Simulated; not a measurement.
# Nudged elastic band of Hf₈Si₁₅ (part 3 of 3)

Continued. System: Hf₈Si₁₅ (defect cell, 23 atoms in the cell). Method: DFT with PBE, PAW plane waves, no spin polarisation; cutoff 420 eV, 2×2×2 k-mesh, cold smearing of 0.15 eV. The structure derives from an entry of the Crystallography Open Database.

Geometry of the input (Å; fractional positions):
```
7.4503  0.0000  0.0000
1.8626  -7.3904  0.0000
0.0000  0.0000  -7.3874
Si 0.2196  0.1196  0.3772
Si 0.2786  0.8842  0.1226
Hf 0.0535  0.7907  0.3748
Hf 0.4481  0.2095  0.1257
Si 0.3734  0.5037  0.3719
Si 0.1251  0.5003  0.1244
Si 0.2183  0.1194  0.8791
Hf 0.0528  0.7871  0.8752
Hf 0.4473  0.2134  0.6278
Si 0.3742  0.4990  0.8725
Si 0.1229  0.4984  0.6290
Si 0.7204  0.1183  0.3733
Si 0.7812  0.8818  0.1234
Hf 0.5493  0.7861  0.3786
Hf 0.9451  0.2136  0.1255
Si 0.8794  0.4948  0.3755
Si 0.6291  0.4964  0.1267
Si 0.7236  0.1166  0.8784
Si 0.7810  0.8800  0.6229
Hf 0.5522  0.7885  0.8781
Hf 0.9478  0.2127  0.6253
Si 0.8792  0.4983  0.8708
Si 0.6224  0.5027  0.6253
```

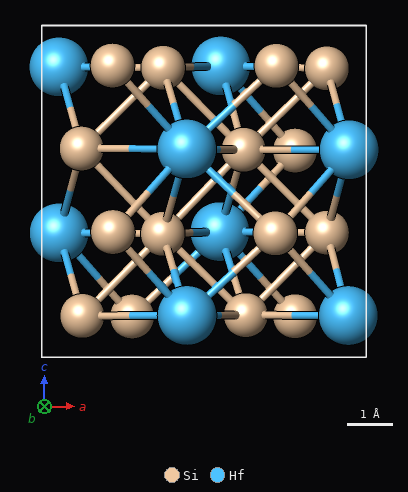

*The starting structure (ball-and-stick view of the cell of the calculation, along the b axis).*

Output, continued:
```
  k-point 2: bands = ["-47.9692", "-47.9688", "-47.9562", "-47.9558", "-47.8061", "-47.8060", "-47.7617", "-47.7617", "-16.7325", "-16.7198", "-16.6951", "-16.6832", "-16.6819", "-16.6710", "-16.6519", "-16.6455", "-16.6284", "-16.6247", "-16.6095", "-16.5963", "-16.5906", "-16.5829", "-16.5119", "-16.5101", "-16.4914", "-16.4906", "-16.4780", "-16.4733", "-16.4588", "-16.4565", "-16.4442", "-16.4345", "2.0173", "2.0185", "2.0192", "2.0202", "2.0262", "2.0330", "2.0338", "2.0351", "2.0355", "2.0360", "2.0362", "2.0366", "2.0379", "2.0410", "2.0436", "2.0436", "2.0446", "2.0459", "2.0498", "2.0502", "2.0504", "2.0518", "2.0525", "2.0545", "2.0560", "2.0573", "2.0586", "2.0591", "2.1831", "2.1856", "2.1869", "2.1884", "2.1887", "2.1935", "2.1937", "2.1951", "2.1970", "2.1970", "2.2049", "2.2059", "2.2084", "2.2085", "2.2290", "2.2291", "2.2303", "2.2308", "2.2380", "2.2407", "2.2420", "2.2421", "2.2437", "2.2438", "2.2507", "2.2509", "2.2531", "2.2537", "2.7509", "2.7593", "4.3404", "5.0526", "5.1108", "5.2018", "5.2322", "5.3864", "5.3890", "6.4712", "6.7506", "7.0147", "7.0151", "7.8258", "8.4238", "8.5438", "8.5966", "9.4639", "10.1684", "10.3179", "10.4087", "10.5575", "10.7543", "10.7788", "10.9483", "11.1012", "11.1355", "11.2348", "11.2687", "11.6174", "11.7310", "11.7469", "12.0929", "12.1400", "12.1882", "12.3096", "12.3147", "12.4591", "12.7665", "12.9330", "13.0867", "13.2271", "13.4063", "13.4651", "13.4664", "13.7139", "13.9406", "14.2386", "14.5445", "14.6331", "14.7876", "15.1671", "15.5896", "15.8364", "16.0276", "16.0837", "16.1739", "16.4468", "16.5787", "16.6433", "16.6724", "16.7774", "16.9824", "16.9904", "17.0713", "17.3124", "17.3326", "17.4075", "17.4217", "17.5975", "17.6292", "17.6942", "17.6970"]
  k-point 7: bands = ["-47.9689", "-47.9689", "-47.9561", "-47.9560", "-47.8060", "-47.8060", "-47.7618", "-47.7617", "-16.6908", "-16.6898", "-16.6787", "-16.6767", "-16.6658", "-16.6642", "-16.6637", "-16.6626", "-16.6432", "-16.6413", "-16.6059", "-16.6042", "-16.5609", "-16.5551", "-16.5180", "-16.5126", "-16.5074", "-16.5059", "-16.5019", "-16.5011", "-16.4673", "-16.4656", "-16.4434", "-16.4413", "2.0196", "2.0206", "2.0218", "2.0219", "2.0311", "2.0318", "2.0340", "2.0342", "2.0355", "2.0357", "2.0367", "2.0368", "2.0387", "2.0402", "2.0433", "2.0438", "2.0448", "2.0453", "2.0486", "2.0487", "2.0503", "2.0504", "2.0527", "2.0533", "2.0557", "2.0561", "2.0580", "2.0583", "2.1856", "2.1873", "2.1880", "2.1885", "2.1907", "2.1936", "2.1945", "2.1955", "2.1969", "2.1972", "2.2048", "2.2052", "2.2084", "2.2086", "2.2274", "2.2288", "2.2297", "2.2298", "2.2377", "2.2405", "2.2412", "2.2414", "2.2423", "2.2441", "2.2504", "2.2505", "2.2532", "2.2534", "3.4300", "3.5351", "3.8644", "4.0255", "4.1198", "4.2036", "4.4323", "5.1781", "7.5131", "7.6074", "8.1430", "8.1504", "8.1793", "8.2227", "8.4494", "9.1431", "9.2602", "9.2947", "9.2973", "9.3606", "9.4507", "9.5027", "9.6198", "9.9505", "10.0545", "10.2282", "10.9603", "11.0866", "11.4577", "11.4781", "11.6333", "11.7068", "11.9778", "12.0878", "12.1193", "12.3242", "12.3715", "12.5530", "12.6869", "13.0325", "13.0657", "13.1723", "13.2436", "13.2820", "13.3164", "13.4213", "13.9540", "14.0427", "14.9440", "15.0209", "15.1481", "15.3273", "15.3286", "15.4323", "15.4581", "15.7887", "16.3923", "16.3937", "16.4332", "16.6143", "16.8247", "16.9493", "17.1510", "17.2187", "17.5854", "17.6301", "17.6662", "17.6734", "17.8769", "17.9178", "17.9569", "18.0404", "18.0591"]
this run last wrote the band of iteration 3 to [file]
--- NEB band (5 images, 3 band iterations, 106 SCF iterations, 116 more in tests of the images' electronic states and relaxations of end points) ---
  forward barrier  = 0.386379 eV
  backward barrier = 0.386445 eV
  lagrangian_above_aufbau_ev (what the smearing adds, to first order; not taken off the barriers): saddle image -0.005749 eV, end points +0.006660 and +0.006351 eV
  climbing image's point = of an order that was not read
  energies are F+E_penalty+E_count in eV, relative to image 0
  image     s (Å)  Δ vs image 0  max|band force component| (eV/Å)
      0    0.0000      0.000000                                 —
      1    0.4434      0.194194                          5.030e-2
  *   2    0.8867      0.386379                          3.465e-2
      3    1.3303      0.193943                          4.976e-2
      4    1.7740     -0.000065                                 —
  climbing-image geometry (image 2):
  cell:  # Å, volume = 406.7503 Å³
    - [7.450252, 0.0, 0.0]
    - [1.862563, -7.390399, 0.0]
    - [0.0, 0.0, -7.387356]
  atoms:
    - { symbol: Si, position: [0.2502893041009191, -0.0003173623251782929, 0.500263664797528] }
    - { symbol: Si, position: [0.26989263640009414, 0.9214959974140753, 0.14125702189801362] }
    - { symbol: Hf, position: [0.04788500823122374, 0.7846969107809773, 0.37193579740166444] }
    - { symbol: Hf, position: [0.4438514129020054, 0.2089180538820492, 0.12326552482372691] }
    - { symbol: Si, position: [0.37517240551202524, 0.49622671270108826, 0.37384065092245006] }
    - { symbol: Si, position: [0.12499332098966497, 0.49594320283885635, 0.12491800336131854] }
    - { symbol: Si, position: [0.23068243891542947, 0.07787190255343589, 0.8592546401804969] }
    - { symbol: Hf, position: [0.0567302732148475, 0.7904515916963516, 0.8772475194685241] }
    - { symbol: Hf, position: [0.4526944405509796, 0.2146649503091896, 0.6285789389712162] }
    - { symbol: Si, position: [0.37558651255932657, 0.5034234809107037, 0.8755947677796005] }
    - { symbol: Si, position: [0.1254043787281984, 0.5031393613842999, 0.6266717812566565] }
    - { symbol: Si, position: [0.7254406490069242, 0.10145033169964852, 0.3721274856306023] }
    - { symbol: Si, position: [0.777265816404297, 0.8915540344759106, 0.12105360058406724] }
    - { symbol: Hf, position: [0.5592821384323841, 0.7830356493175435, 0.37051770496398284] }
    - { symbol: Hf, position: [0.9527084002436969, 0.20947636666332545, 0.12288347438859862] }
    - { symbol: Si, position: [0.8822161548607307, 0.4941110802228182, 0.37562481162309835] }
    - { symbol: Si, position: [0.6227352013211493, 0.4955862254685217, 0.12307759408991936] }
    - { symbol: Si, position: [0.7233150584613743, 0.10781748288498297, 0.8794571477531654] }
    - { symbol: Si, position: [0.775137911920476, 0.8979129402413406, 0.6283891582392054] }
    - { symbol: Hf, position: [0.5478684856143182, 0.7898908461218443, 0.8776319627309137] }
    - { symbol: Hf, position: [0.9412986895436964, 0.21632842428715157, 0.6299922269804061] }
    - { symbol: Si, position: [0.8778420564965439, 0.5037848337550594, 0.8774353964723409] }
    - { symbol: Si, position: [0.6183623855896951, 0.5052570127160039, 0.6248883506825045] }
```

The last band as extended XYZ (Å, eV, eV/Å):
```
23
Lattice="7.4503 0.0000 0.0000 1.8626 -7.3904 0.0000 0.0000 0.0000 -7.3874" Properties=species:S:1:pos:R:3:forces:R:3 image=0 energy=-135320.32045
Si    1.8637   -0.5186   -2.9874    0.0015  -0.0006   0.0060
Si    3.7279   -6.7320   -0.9263   -0.0076  -0.0099  -0.0003
Hf    1.8559   -5.8496   -2.7432    0.0069   0.0016   0.0009
Hf    3.6563   -1.5628   -0.9263   -0.0059   0.0016  -0.0001
Si    3.7347   -3.7236   -2.7704   -0.0053  -0.0012  -0.0028
Si    1.8511   -3.6949   -0.9260   -0.0013  -0.0027  -0.0021
Si    1.8637   -0.5187   -6.2527    0.0014  -0.0009  -0.0058
Hf    1.8559   -5.8496   -6.4965    0.0068   0.0021  -0.0012
Hf    3.7502   -1.6021   -4.6200   -0.0104   0.0063   0.0005
Si    3.7346   -3.7237   -6.4701   -0.0052  -0.0010   0.0072
Si    1.8681   -3.7482   -4.6197    0.0105   0.0005  -0.0020
Si    5.5894   -0.8165   -2.7314    0.0036   0.0010  -0.0003
Si    7.4512   -6.6104   -0.9262   -0.0078  -0.0026  -0.0001
Hf    5.5876   -5.8334   -2.7363    0.0033   0.0050   0.0042
Hf    7.5286   -1.5589   -0.9263   -0.0015  -0.0011  -0.0001
Si    7.4852   -3.7155   -2.7613   -0.0069  -0.0006   0.0035
Si    5.5627   -3.6739   -0.9260    0.0124  -0.0056  -0.0021
Si    5.5895   -0.8165   -6.5085    0.0030   0.0009   0.0003
Si    7.4457   -6.6936   -4.6199    0.0022   0.0028  -0.0001
Hf    5.5876   -5.8335   -6.5035    0.0035   0.0052  -0.0046
Hf    7.4319   -1.6153   -4.6200    0.0036   0.0066   0.0005
Si    7.4852   -3.7155   -6.4792   -0.0068  -0.0005   0.0005
Si    5.5471   -3.7384   -4.6197    0.0001  -0.0071  -0.0020
23
Lattice="7.4503 0.0000 0.0000 1.8626 -7.3904 0.0000 0.0000 0.0000 -7.3874" Properties=species:S:1:pos:R:3:forces:R:3 image=1 energy=-135320.12626
Si    1.8641   -0.2399   -3.3158    0.0021  -0.3305   0.5684
Si    3.7273   -6.7896   -0.9979   -0.0014   0.0218  -0.0103
Hf    1.8259   -5.8131   -2.7438    0.0255  -0.0028  -0.0324
Hf    3.6743   -1.5545   -0.9267   -0.0360   0.0221  -0.0554
Si    3.7243   -3.6920   -2.7623    0.0019  -0.0019  -0.0244
Si    1.8523   -3.6781   -0.9216    0.0047   0.0059  -0.0222
Si    1.8633   -0.5599   -6.3149   -0.0020   0.0735   0.0343
Hf    1.8833   -5.8479   -6.4950   -0.0210   0.0290  -0.0472
Hf    3.7647   -1.5945   -4.6342   -0.0187   0.0127  -0.0101
Si    3.7357   -3.7267   -6.4660   -0.0040   0.0125  -0.0369
Si    1.8711   -3.7359   -4.6243    0.0037   0.0194  -0.0193
Si    5.5921   -0.7770   -2.7402   -0.0025   0.0069  -0.0260
Si    7.4517   -6.5995   -0.9040    0.0026  -0.0049  -0.0183
Hf    5.6167   -5.7972   -2.7324   -0.0240  -0.0013  -0.0255
Hf    7.5096   -1.5542   -0.9243    0.0372   0.0243  -0.0438
Si    7.4900   -3.6776   -2.7667   -0.0107  -0.0126  -0.0202
Si    5.5646   -3.6683   -0.9088    0.0073   0.0201  -0.0177
Si    5.5899   -0.8101   -6.5041    0.0006   0.0078  -0.0631
Si    7.4468   -6.6636   -4.6328   -0.0008  -0.0163  -0.0053
Hf    5.5623   -5.8421   -6.4993    0.0224   0.0362  -0.0602
Hf    7.4216   -1.6056   -4.6408    0.0096   0.0170  -0.0118
Si    7.4806   -3.7247   -6.4773   -0.0051   0.0358  -0.0339
Si    5.5471   -3.7407   -4.6143    0.0085   0.0254  -0.0187
23
Lattice="7.4503 0.0000 0.0000 1.8626 -7.3904 0.0000 0.0000 0.0000 -7.3874" Properties=species:S:1:pos:R:3:forces:R:3 image=2 energy=-135319.93407
Si    1.8641    0.0023   -3.6956    0.0000   0.0004   0.0001
Si    3.7271   -6.8102   -1.0435   -0.0002  -0.0347  -0.0295
Hf    1.8183   -5.7992   -2.7476    0.0333  -0.0107  -0.0173
Hf    3.6959   -1.5440   -0.9106   -0.0084  -0.0067  -0.0026
Si    3.7194   -3.6673   -2.7617   -0.0101   0.0017   0.0016
Si    1.8550   -3.6652   -0.9228    0.0103  -0.0012   0.0074
Si    1.8637   -0.5755   -6.3476    0.0005   0.0346   0.0292
Hf    1.8949   -5.8418   -6.4805    0.0082   0.0070   0.0027
Hf    3.7725   -1.5865   -4.6435   -0.0331   0.0101   0.0173
Si    3.7359   -3.7205   -6.4683   -0.0103   0.0012  -0.0073
Si    1.8714   -3.7184   -4.6294    0.0102  -0.0016  -0.0017
Si    5.5937   -0.7498   -2.7490   -0.0011   0.0173  -0.0119
Si    7.4514   -6.5889   -0.8943    0.0030  -0.0123   0.0216
Hf    5.6252   -5.7869   -2.7371   -0.0280  -0.0184  -0.0148
Hf    7.4881   -1.5481   -0.9078    0.0095  -0.0005   0.0091
Si    7.4930   -3.6517   -2.7749   -0.0101  -0.0169  -0.0110
Si    5.5626   -3.6626   -0.9092    0.0107  -0.0054   0.0152
Si    5.5897   -0.7968   -6.4969   -0.0031   0.0123  -0.0218
Si    7.4474   -6.6359   -4.6421    0.0012  -0.0173   0.0121
Hf    5.5530   -5.8376   -6.4834   -0.0094   0.0004  -0.0090
Hf    7.4158   -1.5988   -4.6540    0.0277   0.0179   0.0146
Si    7.4785   -3.7232   -6.4819   -0.0107   0.0057  -0.0152
Si    5.5480   -3.7341   -4.6163    0.0101   0.0170   0.0110
23
Lattice="7.4503 0.0000 0.0000 1.8626 -7.3904 0.0000 0.0000 0.0000 -7.3874" Properties=species:S:1:pos:R:3:forces:R:3 image=3 energy=-135320.12651
Si    1.8641    0.2448   -4.0756   -0.0021   0.3311  -0.5680
Si    3.7275   -6.8258   -1.0763    0.0024  -0.0734  -0.0344
Hf    1.8262   -5.7912   -2.7569    0.0186  -0.0131   0.0098
Hf    3.7075   -1.5378   -0.8961    0.0210  -0.0290   0.0475
Si    3.7194   -3.6498   -2.7667   -0.0028  -0.0191   0.0184
Si    1.8555   -3.6590   -0.9252    0.0030  -0.0125   0.0376
Si    1.8635   -0.5963   -6.3933    0.0014  -0.0217   0.0097
Hf    1.9167   -5.8312   -6.4644    0.0356  -0.0219   0.0553
Hf    3.7649   -1.5726   -4.6473   -0.0250   0.0023   0.0327
Si    3.7382   -3.7077   -6.4694   -0.0038  -0.0059   0.0215
Si    1.8668   -3.6937   -4.6289   -0.0027   0.0017   0.0251
Si    5.5943   -0.7221   -2.7584    0.0008   0.0161   0.0054
Si    7.4512   -6.5757   -0.8869   -0.0005  -0.0077   0.0627
Hf    5.6196   -5.7801   -2.7504   -0.0101  -0.0174   0.0115
Hf    7.4787   -1.5436   -0.8919   -0.0221  -0.0365   0.0604
Si    7.4937   -3.6451   -2.7767   -0.0076  -0.0250   0.0179
Si    5.5608   -3.6610   -0.9140    0.0042  -0.0356   0.0346
Si    5.5894   -0.7863   -6.4872   -0.0029   0.0049   0.0184
Si    7.4490   -6.6087   -4.6510    0.0026  -0.0068   0.0262
Hf    5.5315   -5.8315   -6.4668   -0.0373  -0.0243   0.0438
Hf    7.4243   -1.5885   -4.6587    0.0241   0.0009   0.0258
Si    7.4760   -3.7174   -6.4822   -0.0064  -0.0198   0.0170
Si    5.5515   -3.7081   -4.6246    0.0097   0.0128   0.0210
23
Lattice="7.4503 0.0000 0.0000 1.8626 -7.3904 0.0000 0.0000 0.0000 -7.3874" Properties=species:S:1:pos:R:3:forces:R:3 image=4 energy=-135320.32052
Si    1.8644    0.5239   -4.4045    0.0008   0.0003  -0.0010
Si    3.7270   -6.8666   -1.1378    0.0002   0.0005  -0.0003
Hf    1.8414   -5.7844   -2.7712    0.0000   0.0029  -0.0007
Hf    3.7341   -1.5363   -0.8944    0.0009  -0.0001  -0.0013
Si    3.7215   -3.6380   -2.7708   -0.0083   0.0033  -0.0035
Si    1.8573   -3.6623   -0.9218    0.0017   0.0020  -0.0009
Si    1.8638   -0.6528   -6.4649   -0.0033   0.0008   0.0002
Hf    1.9349   -5.8225   -6.4648    0.0010  -0.0052  -0.0008
Hf    3.7342   -1.5361   -4.6480   -0.0001  -0.0030   0.0027
Si    3.7390   -3.6902   -6.4644    0.0022  -0.0028  -0.0036
Si    1.8572   -3.6622   -4.6215    0.0033   0.0011   0.0085
Si    5.5953   -0.6918   -2.7711   -0.0042  -0.0068   0.0000
Si    7.4514   -6.5694   -0.8824    0.0003   0.0001  -0.0013
Hf    5.6092   -5.7709   -2.7712   -0.0035  -0.0032   0.0003
Hf    7.4531   -1.5526   -0.8872    0.0029   0.0002   0.0025
Si    7.4929   -3.6469   -2.7709    0.0044  -0.0018  -0.0019
Si    5.5573   -3.6699   -0.9131    0.0026  -0.0011   0.0063
Si    5.5899   -0.7760   -6.4649    0.0027   0.0042  -0.0006
Si    7.4514   -6.5697   -4.6600    0.0000   0.0017   0.0008
Hf    5.5129   -5.8266   -6.4651   -0.0001   0.0038   0.0014
Hf    7.4532   -1.5524   -4.6551    0.0008  -0.0015  -0.0020
Si    7.4768   -3.7118   -6.4643   -0.0074   0.0035  -0.0043
Si    5.5572   -3.6702   -4.6302    0.0029   0.0011  -0.0005
```

Key numbers:

- outcome: converged
- highest image above the start: 0.386 eV
- highest image above the end: 0.386 eV
- electrons treated: 268
- hardware: 4 threads of an x86-64 CPU, shared host
- wall time: 5.1 min (CPU time 16 min)
- peak memory: 2.4 GiB

Notes:

Spin–orbit coupling is left out, which matters for Hf. Whether the highest image is a saddle point, and of what order, was not checked.
